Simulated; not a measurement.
**A Fermi-surface study of MoPd2 (Immm)**

```yaml
crystal:
  lattice:
    - [-1.37354, 1.97203, 4.11381]
    - [1.37354, -1.97203, 4.11381]
    - [1.37354, 1.97203, -4.11381]
  atoms:
    - { symbol: Mo, position: [0.00000, 0.00000, 0.00000] }
    - { symbol: Pd, position: [0.33480, 0.33480, 0.00000] }
    - { symbol: Pd, position: [0.66520, 0.66520, 0.00000] }
```

Method: DFT r2SCAN, scalar-relativistic, plane waves, PAW; levels and slopes on a k mesh at the converged density. No spin polarisation. k mesh for the levels: 18×18×18. The geometry was not relaxed. The cell comes from a database of computed structures, not from a measurement.

Part 1: The sheets

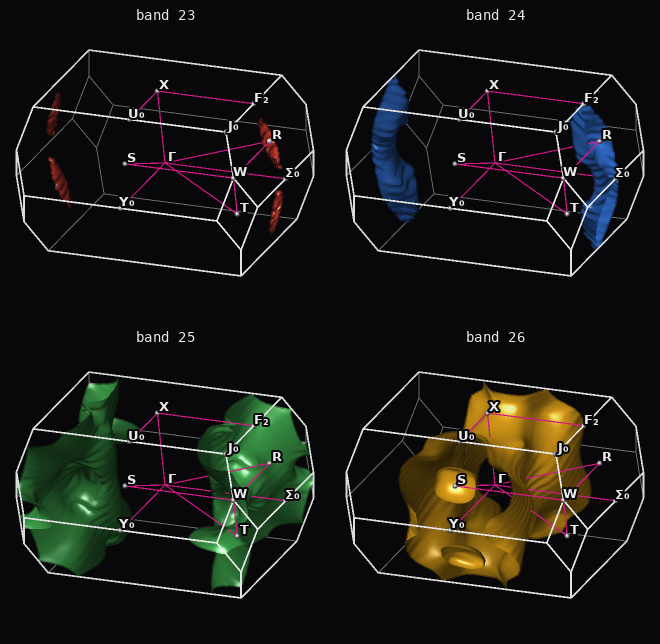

Computed Fermi surface of this crystal. Each panel holds one band. The brighter face of a sheet looks towards empty states.

Question: Describe the Fermi surface sheet by sheet.

Answer: Four bands cross the Fermi level; this is a three-dimensional metal.

Band 23: two hole pockets centred at R, no more than about three mesh steps wide (each 0.12 % of the zone), only 40 meV deep.
Band 24: one open hole tube parallel to Γ–X.
Band 25: an open sheet between a filled part that runs through the repeated zones in all directions and an empty one that does so in two.
Band 26: two hole pockets centred at S (each 0.38 % of the zone) and an open sheet between a empty part that runs through the repeated zones in all directions and a filled one that does so in two.
A pocket cut by a face of the zone is counted once with the part on the opposite face.
The shape of the surface of band 23 changes its kind within 0.03 eV of this level, so small parts may appear, vanish, join or separate.

Question: What does the calculation give for N(E_F) and the Drude plasma frequency?

Answer: The density of states at the Fermi level is 2.1 states/eV per primitive cell. The intraband plasma frequencies along the cartesian axes x, y and z of the cell as given are 6.4, 4.6 and 4.1 eV.

Part 2: Cuts and bands

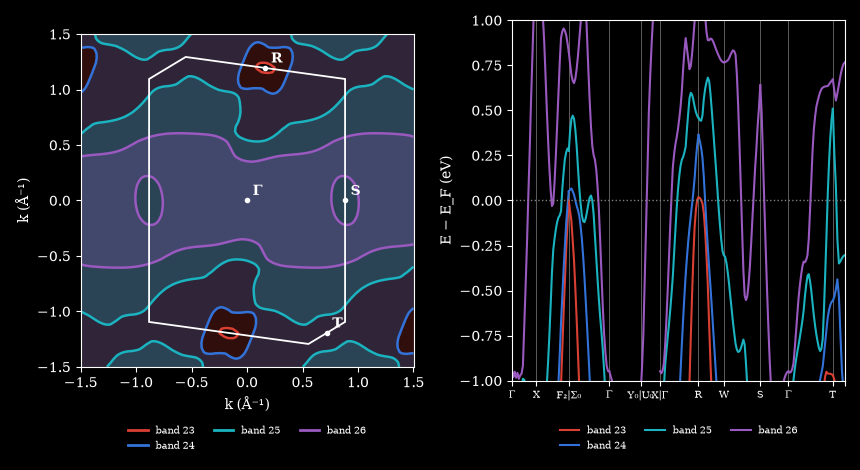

This crystal: cut through the Fermi surface in the plane through Γ, S and R, filled states shaded, and the bands that cross the Fermi level.

Question: For each band, read its level at the labelled points (eV from the Fermi level).

Answer:
```tsv
band	Γ	X	S	R	T
band 23	below	below	below	+0.02	−0.97
band 24	below	below	below	+0.36	−0.56
band 25	below	below	below	+0.46	+0.51
band 26	−0.95	above	+0.64	above	+0.67
```

Negative values are filled states; "above" and "below" lie outside the plotted window.

Part 3: Speeds

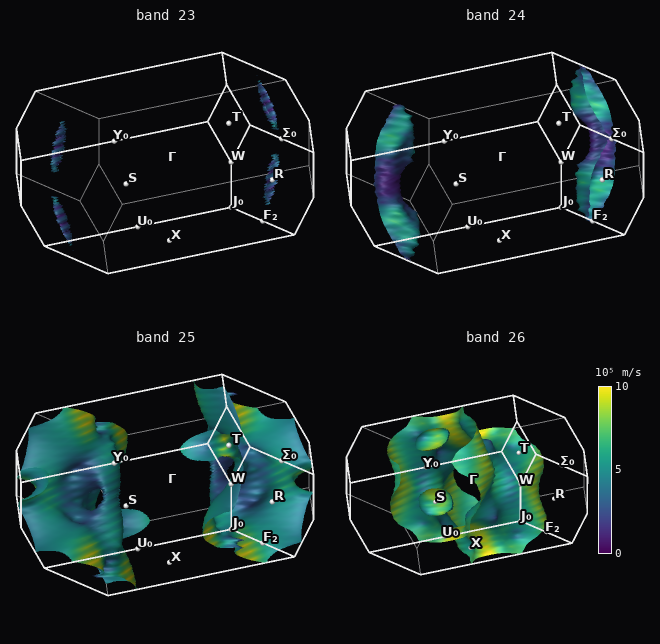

Fermi surface of this crystal, coloured by the Fermi speed.

Question: How fast are the electrons on each sheet?

Answer: Band 23: 0.87 to 4.8 × 10⁵ m/s over most of the sheet, 3.4 × 10⁵ m/s on average over states. Band 24: 1.1 to 6.1 × 10⁵ m/s over most of the sheet, 2.8 × 10⁵ m/s on average over states. Band 25: 2.8 to 8.7 × 10⁵ m/s over most of the sheet, 4.7 × 10⁵ m/s on average over states. Band 26: 4.1 to 8.8 × 10⁵ m/s over most of the sheet, 6.1 × 10⁵ m/s on average over states.

Question: Which of these bands adds most to the density of states at the Fermi level?

Answer: Band 25, with 0.91 of 2.1 states/eV per cell.

Part 4: Weight on the atoms

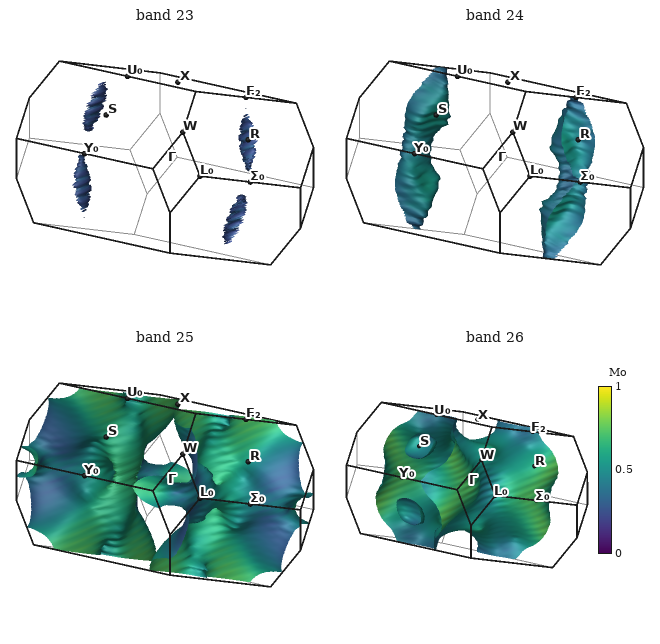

Fermi surface of this crystal, coloured by the weight of the states on Mo (Voronoi cells).

Question: On which elements do the states at the Fermi level lie?

Answer: Band 23: Pd (74 %) and Mo (26 %). Band 24: Pd (56 %) and Mo (44 %). Band 25: Mo (54 %) and Pd (46 %). Band 26: Mo (56 %) and Pd (44 %).

Spin-orbit coupling is left out; with Mo and Pd it can split, shift or remove sheets. A band edge lies within 0.03 eV of the Fermi level, so pockets and density of states there aren't settled. The mesh is coarse (steps of 0.15 Å⁻¹). Necks and pockets thinner than about two mesh steps aren't resolved, so separate pockets may in truth be joined.

The run (self-consistency and the dense mesh) took 4.5 min on 1 thread of Arm Neoverse V2, with other jobs on the host, peak memory 1.2 GiB.
